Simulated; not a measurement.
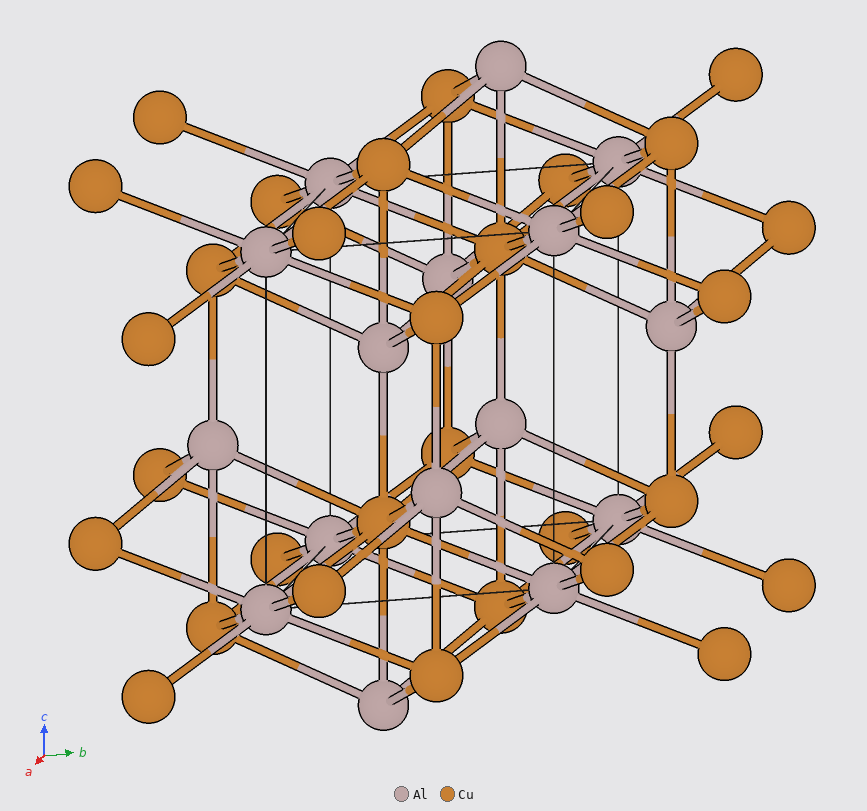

Drawn in the ball-and-stick manner and seen slightly off an axis. The conventional unit cell is outlined; an atom on or near a face, edge or corner is repeated at each equivalent position. Bonded atoms from the next cells complete the picture. Cell: a = 4.14 Å, b = 4.14 Å, c = 5.04 Å, α = 90.00°, β = 90.00°, γ = 120.00°.

The initial geometry was a structure listed in the Materials Project. Earlier steps of the study may have refined or changed the cell and positions. It was run through an electronic-structure code as a DFT input.

> Characterise what is shown.

The material is Al3Cu2. Space group P-3m1 (No. 164), lattice primitive hexagonal. The cell holds 5 atoms (3 Al, 2 Cu), Z = 1. Cu is linked to eight Al in a cubic arrangement at about 2.5 to 2.6 Å. Al takes two kinds of site: 1a with six Cu at about 2.5 Å; 2d with five Cu at about 2.5 to 2.6 Å. Not all metal-metal contacts are counted. The bonds build a three-dimensional framework.

Run with DFT r2SCAN, scalar-relativistic, plane waves, PAW and these settings: E_cut = 500 eV, 12×12×8 k-mesh, Gaussian smearing of 0.1 eV, no spin polarisation.

> Does it come out as a metal, or with a gap?

A metal: bands cross the Fermi level.

> What does a Bader analysis give?

Al +1.34 to +1.39 e; Cu -2.07 e.

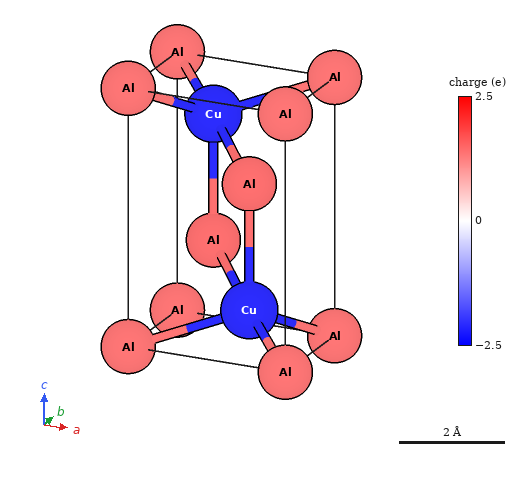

The atoms coloured by those charges. The run's cell of 5 atoms is drawn.

> Does the calculation find this structure at rest?

No. The largest force is 0.07 eV/Å, on Al. The pressure is -3.3 GPa, so the cell would contract.

The r2SCAN single point behind this (5 atoms in its input) needed 2.7 min (wall time) on one thread (processor not recorded). The program was a development build.
